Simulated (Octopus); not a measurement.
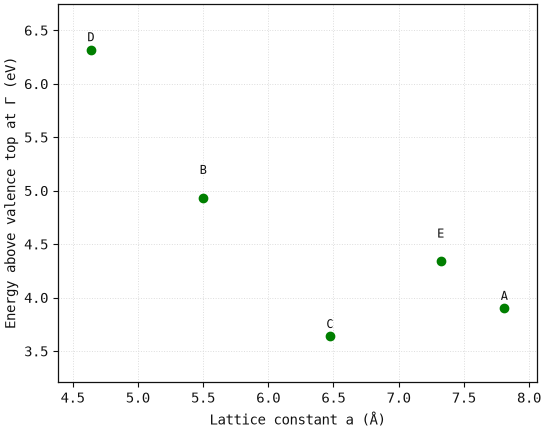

Lowest conduction level at Γ, counted from the valence-band top at Γ, for five rocksalt crystals against the lattice constant, each in its database cell. All by Octopus with PBE, without spin-orbit coupling, no moments; potentials: pseudodojo_pbe (PseudoDojo 0.5, PBE).

Q: Which letter is which compound? They are CsBr, NaF, NaI, CsI and LiBr.

A: A is CsI; B is LiBr; C is NaI; D is NaF; E is CsBr.

Q: Does the value at Γ follow the lattice constant?

A: Loosely: it tends to fall by about 0.7 eV per Å (correlation −0.83). That rests on NaF alone: without it the correlation is −0.58. More than one element changes from compound to compound, so size isn't the only cause. The lowest value is 3.64 eV (NaI) and the highest 6.32 eV (NaF).

| compound | a (Å) | k mesh | Γ (eV) |
| --- | --- | --- | --- |
| NaF | 4.640 | 10×10×10 | 6.32 |
| LiBr | 5.501 | 8×8×8 | 4.94 |
| NaI | 6.473 | 7×7×7 | 3.64 |
| CsBr | 7.322 | 6×6×6 | 4.34 |
| CsI | 7.810 | 6×6×6 | 3.90 |

LDA, GGA and most meta-GGA functionals understate gaps. Spin-orbit coupling is left out, which matters for Cs, I and Br. The usual form of CsBr is CsCl-type. The usual form of CsI is CsCl-type. The cells aren't all at rest for this functional, so they lie at different pressures.

Time and hardware: 5 timed runs behind this (PBE single point; inputs of 2 atoms) took 2.7 to 5.1 min of wall time each (median 4.7 min), on one thread of various Arm Neoverse processors. Launch command: `OMP_NUM_THREADS=1 octopus > out.log`. The hosts were shared, so the times are rough.
